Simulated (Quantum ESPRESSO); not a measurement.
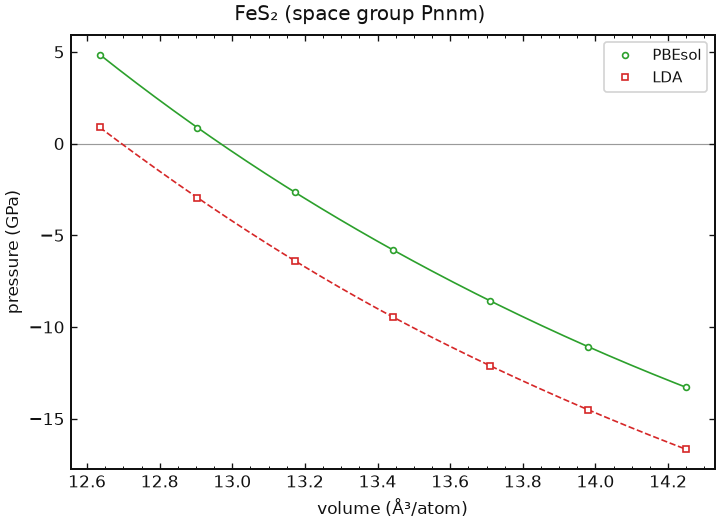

The plot gives the computed pressure against volume, with one curve for each functional, for FeS₂ (space group Pnnm).

Computed with Quantum ESPRESSO 7.5: plane-wave DFT, collinear spins; energies at scaled volumes of the given cell, shape and fractions fixed, counted from the fit's minimum, third-order Birch-Murnaghan fit. All runs: collinear spin.

- k mesh: 3×3×4
- occupations: Fermi–Dirac
- smearing width: 0.05 eV
- wave cutoff: 761.9 eV
- density cutoff: 6095 eV

Settings that differ: PBEsol: potentials GBRV-1.5-PBEsol; LDA: potentials GBRV-1.5-LDA.

Order the curves by fitted equilibrium volume, smallest first.

Answer. LDA 12.697, PBEsol 12.967 Å³/atom.

Order the curves by fitted bulk modulus, smallest first.

Answer. PBEsol 176.1, LDA 189.0 GPa.

For PBEsol: what does the pressure do across the range?

Answer. It falls from 4.85 GPa at volume 12.64 Å³/atom to −13.28 GPa at 14.25 Å³/atom, and changes sign near 12.97 Å³/atom.

Caveats: coarse k mesh; the atomic fractions, and in a volume scan the shape, are frozen while scaling, which makes layered, chain and framework solids too stiff.

Time and hardware: 16 timed runs behind this (inputs of 6 atoms) took 35 s to 9.2 min of wall time each (median 69 s), on 2 MPI ranks of Intel Xeon 6975P-C (Granite Rapids) or Intel Xeon Platinum 8259CL (Skylake/Cascade Lake). The hosts were shared with other jobs.
